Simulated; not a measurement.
Co3O4 (Fd-3m, No. 227): the input geometry of a calculation.

```cif
data_structure
_symmetry_space_group_name_H-M 'Fd-3m:1'
_symmetry_Int_Tables_number 227
_cell_length_a 8.0837
_cell_length_b 8.0837
_cell_length_c 8.0837
_cell_angle_alpha 90.000
_cell_angle_beta 90.000
_cell_angle_gamma 90.000
_cell_volume 528.24
loop_
_atom_site_label
_atom_site_type_symbol
_atom_site_symmetry_multiplicity
_atom_site_Wyckoff_symbol
_atom_site_fract_x
_atom_site_fract_y
_atom_site_fract_z
_atom_site_occupancy
Co1 Co 8 a 0.25000 0.75000 0.75000 1
Co2 Co 16 d 0.12500 0.12500 0.62500 1
O1 O 32 e 0.38820 0.88820 0.88820 1
```

What will an integrated-DPC-like image along [110] show? Simulated as the projected potential of neutral atoms (B = 0.3 Å²) blurred by a 0.60 Å probe, the thin-sample limit of integrated differential phase contrast. A slight drift was added.

The columns repeat on a centred rectangular net of 5.72 × 8.08 Å (plane group c2mm). The brightest columns hold 2 Co per repeat; in falling brightness follow 1 Co (about 50 %), 2 O (about 40 %). Brightness is counted from the darkest point of the image. The closest visible columns (Co and O) are 1.12 Å apart in projection. Along the beam the structure repeats every 5.72 Å (by the cell; the image doesn't show it).

```json
{"column": "Co", "atoms along the beam per repeat": "2 Co", "peak brightness": "100 %"}
{"column": "Co", "atoms along the beam per repeat": "1 Co", "peak brightness": "50 %"}
{"column": "O", "atoms along the beam per repeat": "2 O", "peak brightness": "40 %"}
```

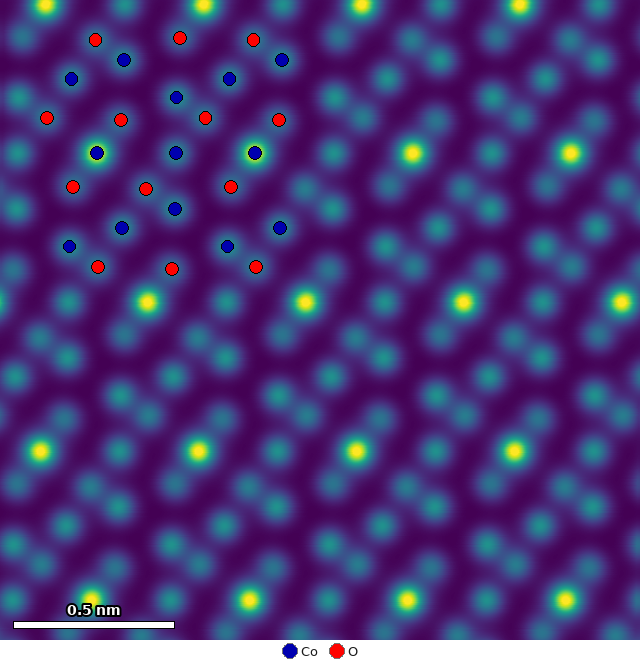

The simulated image, with the columns of the model marked in one corner.

The calculation behind this (14 atoms in its input) needed 1.7 s (wall time) on 2 threads of Arm Neoverse V2, with a peak memory of 0.45 GiB. Command: `dft run input.yaml --threads 2 --pin off --max-ram 5120MiB --backend cpu --events-out ev --progress --plain --runs-dir out`. The host was shared, and the program was a development build.
